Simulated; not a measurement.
# PtSe2: substituted relatives

The structure type of PtSe2 is kept and its elements are changed: Pt → Ni, Se → Te; Pt → Pd, Se → Te. Wanted are volume, gap and formation energy of each.

Method: DFT PBEsol, scalar-relativistic, plane waves, PAW.

3 further runs of the same task are left out: 3 set aside as unsound or not needed.

**The experiment to reproduce.**

“Topological Type-II Dirac Fermions Approaching the Fermi Level in a Transition Metal Dichalcogenide NiTe2”, 2018, arxiv:1808.07610 reports, for a powder of NiTe2 at 300 K: lattice constant a 3.855 ± 0.0009 Å.

How close the calculation comes is told below.

## (1) The structure to begin with

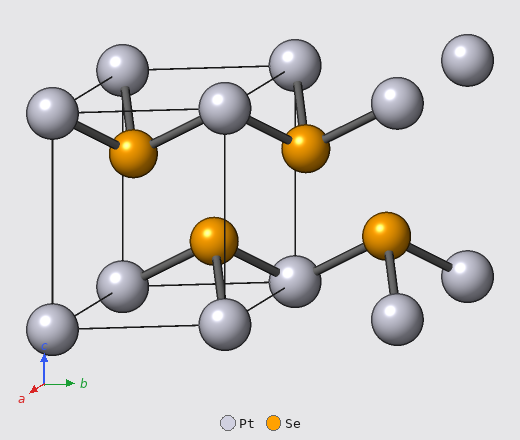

The starting structure, seen slightly off an axis (platinum light grey, selenium orange). 1×2×1 cells are drawn. Atoms on the faces are drawn again on the opposite ones.

Structure file:

```xyz
3
Lattice="3.7594 0.0000 0.0000 -1.8797 3.2557 0.0000 0.0000 0.0000 4.8686" Properties=species:S:1:pos:R:3 pbc="T T T"
Pt    0.0000    0.0000    0.0000
Se    1.8797    1.0852    3.5997
Se    0.0000    2.1705    1.2689
```

It goes back to an entry of the Materials Project.

It is the result of an earlier relaxation at this level (volume 19.86 Å³/atom; gap on the mesh: none (metal)).

## (2) Pt → Ni, Se → Te: the starting cell

The start of NiTe2: fractional positions of relaxed PtSe2, cell scaled by 1.042, a guess from tabulated radii. Atoms that may carry a moment start with parallel spins.

## (3) Probe: one point at the start (NiTe2)

File input.yaml:

```yaml
crystal:
  lattice:
    - [3.9185707364, 0.0, 0.0]
    - [-1.9592853682, 3.3935818043, 0.0]
    - [0.0, 0.0, 5.0747393442]
  atoms:
    - { symbol: Ni, position: [0.0, 0.0, 0.0], spin: 2.0 }
    - { symbol: Te, position: [0.6666666667, 0.3333333333, 0.7393682785] }
    - { symbol: Te, position: [0.3333333333, 0.6666666667, 0.2606317215] }
basis:
  ecutwfc: 420
kpoints:
  mp_grid: { grid: [6, 6, 4] }
hamiltonian:
  xc: pbesol
scf:
  occupations: { method: gaussian, width: 0.1 }
  lower_state_search: "off"
output:
  forces: true
  stress: true
  eigenvalues: true
  populations: true
magnetization:
  spin_polarized: true
```

Started as:

```sh
> dft run input.yaml --threads 1 --pin off --max-ram 2560MiB --backend cpu --events-out ev --progress --plain --runs-dir out
```

Log, shortened:

```text
Warning: RAYON_NUM_THREADS=1 ignored (pool sized by the plan → 1); use --threads N
[...]
Pseudopotentials: kind: paw
Pseudopotential: Ni, paw, valence charge 18, recommended cutoff 420 eV (normal), Ni.paw
Pseudopotential: Te, paw, valence charge 16, recommended cutoff 420 eV (normal), Te.paw
Functional definition: PBEsol
[...]
Crystal: 3 atoms, lattice volume = 67.484 Å³
Basis set: ecut = 420 eV, 1349 PW (Γ), exchange–correlation on 54×54×72 points (8 copies of the dense FFT grid, shifted against one another)
Bands: 32, of which v1, the nominal top of the filled ones, is band 25 counted from 1 (24 counted from 0)
Symmetry: 12 space group operations
Space group: P-3m1 (ITA 164), of the structure as read, at distance tolerance 4.1e-5 Å
Magnetic group: BNS 164.85 (UNI 1315), of the structure as read, at distance tolerance 4.1e-5 Å
k-points: 24 of 144
[...]
WARN: the starting moments were not kept: the SCF closed with an absolute magnetisation of 3.6e-6 μB, where they sum to 2 μB in size (1 site). That is at most 0.1 of that sum. Measured as dr2_m measures the in/out step, that magnetisation stands 1.1e-11 eV from none, at or under the [...]
Free energy (F): -19608.721193 eV
[...]
E sigma→0 (E₀):  -19608.717321 eV
Entropy (-TS):   -0.007743 eV (-2.581 meV/atom)
Fermi energy:    12.373295 eV
[...]
--- Forces (eV/Å), atoms counted from 1 ---
  atom   1  Ni     0.00000000    -0.00000000     0.00000000
  atom   2  Te     0.00000000     0.00000000     0.60174709
  atom   3  Te     0.00000000     0.00000000    -0.60174709
[...]
--- Stress (GPa, compression-positive) ---
       -4.899699      -0.000000       0.000000
       -0.000000      -4.899699       0.000000
        0.000000       0.000000      -2.792417
  P = ⅓ Tr σ = -4.1973 GPa (-41.973 kbar)
--- Band table (eV; the first three rows and the last of 48) ---
[...]
--- Löwdin populations: 3 sites ---
  site symbol       q [e]    m [muB]
     0     Ni     17.5948    -0.0000
     1     Te     16.0424    -0.0000
     2     Te     16.0424    -0.0000
  spilling = 0.006407 (of n_electrons = 50.000000)
```

Run time: 6.1 s. Hardware: 1 thread of Oxide Virtual Turin-like (Zen 5), shared host; peak memory 0.44 GiB.

Site by site:

| atom | Löwdin electrons |
| --- | --- |
| Ni1 | 17.59 |
| Te2 | 16.04 |
| Te3 | 16.04 |

The Löwdin counts miss 0.32 of the 50 electrons, which the atomic orbitals do not span, so they are no charges.

The probe gives pressure -4.2 GPa, largest force 0.60 eV/Å, gap on this mesh none (metal). With stress or forces this large, a rough relaxation on a coarse mesh goes ahead of the careful one.

[end of part 1 of 4]
